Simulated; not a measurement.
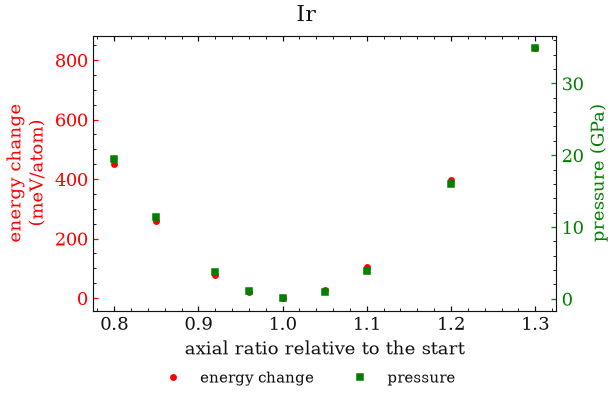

Method: deformation of a crystal at fixed volume, lengths along the axis scaled against those across it, fractional coordinates fixed, by plane-wave density functional theory with PAW datasets, free energies less that of the undisturbed cell, pressure positive in compression; scalar-relativistic. Level: PBEsol, no spin polarisation.

```
       setting                              value
   wave cutoff                             420 eV
        k mesh                           30×30×16
   occupations                           Gaussian
smearing width                            0.15 eV
       k shift             (0, 0, 0) (mesh steps)
         start                            relaxed
          path                              axial
axis direction  (0, 0, 1) (Cartesian unit vector)
```

Structure:
```yaml
crystal:
  lattice:
    - [2.71906, 0.00000, 0.00000]
    - [-1.35953, 2.35477, 0.00000]
    - [0.00000, 0.00000, 4.40793]
  atoms:
    - { symbol: Ir, position: [0.66667, 0.33333, 0.75000] }
    - { symbol: Ir, position: [0.33333, 0.66667, 0.25000] }
```

Figure. Energy change and pressure against relative axial ratio for Ir, space group P6_3/mmc (No. 194).

The energy change is 452 meV/atom at relative axial ratio 0.80 and 840 meV/atom at 1.30; the lowest computed point is at relative axial ratio 1.00 (0 meV/atom), and no other minimum shows. The pressure goes from 19.4 GPa at relative axial ratio 0.80 to 34.9 GPa at 1.30, not monotonically, with a low of 0.1 GPa at 1.00.

Keep in mind: the atomic fractions, and in a volume scan the shape, are frozen while scaling, which makes layered, chain and framework solids too stiff.

Run times: 9 of the runs behind this (PBEsol single point; inputs of 2 atoms) took 14 to 21 s of wall time each (median 15 s), on one thread of Intel Xeon Platinum 8488C (Sapphire Rapids). Launch command: `dft run input.yaml --threads 1 --pin off --max-ram 2560MiB --backend cpu --events-out ev --progress --plain --runs-dir out`. The hosts were shared, and the program was a development build.
